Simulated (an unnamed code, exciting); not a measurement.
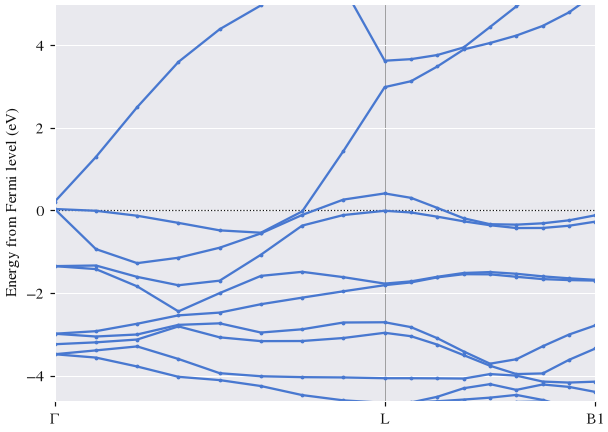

Band structure. Energies are counted from the Fermi level.

Which of these calculations gave it?
A. fcc Ir, space group Fm-3m (No. 225), 1 atom in the primitive cell (cubic a = 3.831 Å); RPBE
B. hcp Ru, space group P6_3/mmc, 2 atoms in the cell (a = 2.706 Å, c = 4.282 Å (hexagonal axes)); PBE+SOC
C. PtPd, space group R-3m (No. 166), 2 atoms in the primitive cell (a = 2.767 Å, c = 13.681 Å (hexagonal axes)); LDA

Answer. C. A metal: bands cross the Fermi level along this path. The last band that the electron count would fill rises to 0.41 eV above the Fermi level at L, leaving holes there, and the next band dips to 0.54 eV below it between Γ and L, holding electrons: an overlap of 0.95 eV.

Computed with the unnamed code: LDA, all-electron LAPW, no spin polarisation, no spin-orbit coupling, 11×11×11 k mesh, Fermi-Dirac smearing of 0.05 eV.

Spin-orbit coupling is left out, which matters for Pt. With so many states at the Fermi level a magnetic or distorted state may lie lower. The cell is at −11 GPa in this functional. The cell comes from a database of computed structures, and whether it is the stable form of this composition wasn't checked. Bands are joined in order of energy, so crossings between the computed points show as kinks or gaps. In reduced coordinates of the cell that was run, L is (0.5, 0, 0) and B1 is (0.5, 0.187, −0.187).

Wall-clock times: LDA band structure in the unnamed code (2 atoms), 1.7 min on one thread of Intel Xeon at 2.7 GHz. The times give a sense of scale. The hosts were shared, so the times are rough. The unnamed code was a development build.
